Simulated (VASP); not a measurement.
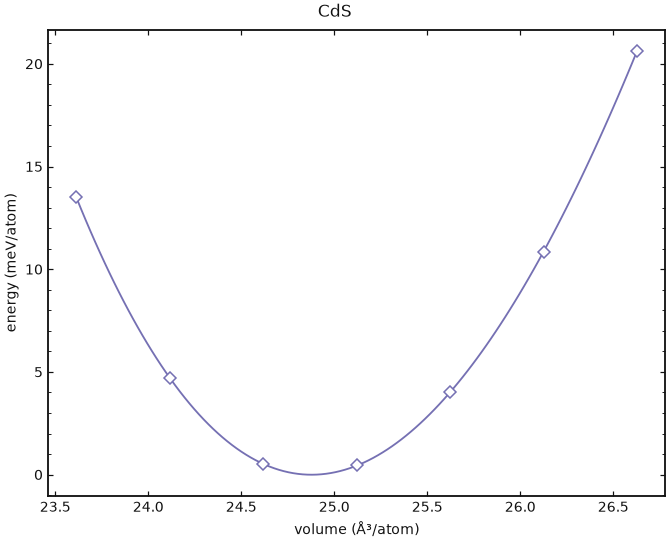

The plot gives the computed energy against volume for CdS, space group P6_3mc (No. 186).

Starting cell:
```
CELL_PARAMETERS angstrom
4.15000 0.00000 0.00000
-2.07500 3.59401 0.00000
0.00000 0.00000 6.73700
ATOMIC_POSITIONS crystal
Cd 0.66667 0.33333 0.50000
Cd 0.33333 0.66667 0.00000
S 0.66667 0.33333 0.87500
S 0.33333 0.66667 0.37500
```

Method: plane-wave DFT, no spin polarisation; energies at scaled volumes of the given cell, shape and fractions fixed, counted from the fit's minimum, third-order Birch-Murnaghan fit (VASP 6.6.1). Level: PBEsol.

```
       setting                                 value
        k mesh                                 7×7×4
   occupations                           Fermi–Dirac
smearing width                               0.05 eV
    potentials  VASP PAW PBE potentials, recommended
   wave cutoff                                520 eV
```

This calculation gives: equilibrium volume 24.88 Å³/atom and bulk modulus 61.0 GPa.

Now S is replaced by Se on all its sites, which gives CdSe in the same structure. Predict the effect.

The equilibrium volume rises from 24.88 to 28.37 Å³/atom (+14 %) and the bulk modulus falls from 61.0 to 51.6 GPa (−15 %).

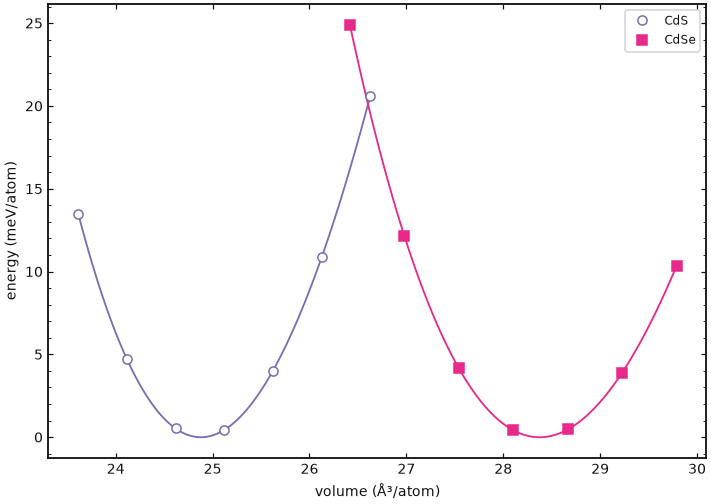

The two results together.

For both, limits of the calculation: the atomic fractions, and in a volume scan the shape, are frozen while scaling, which makes layered, chain and framework solids too stiff.

V0 and the bulk modulus come from third-order Birch–Murnaghan fits.

Wall time of the runs with 4 atoms in the input: PBEsol single point (2 runs), 60 to 71 s each; PBEsol equation of state (14 runs), 45 s to 9.3 min each. They ran on one MPI rank of Intel Xeon Platinum 8375C (Ice Lake) or Intel Xeon Platinum 8488C (Sapphire Rapids). Launch command: `mpirun -np 1 vasp_std > vasp.out`. The times give a sense of scale, and aren't a controlled comparison. The hosts were shared with other jobs, which can slow a run.
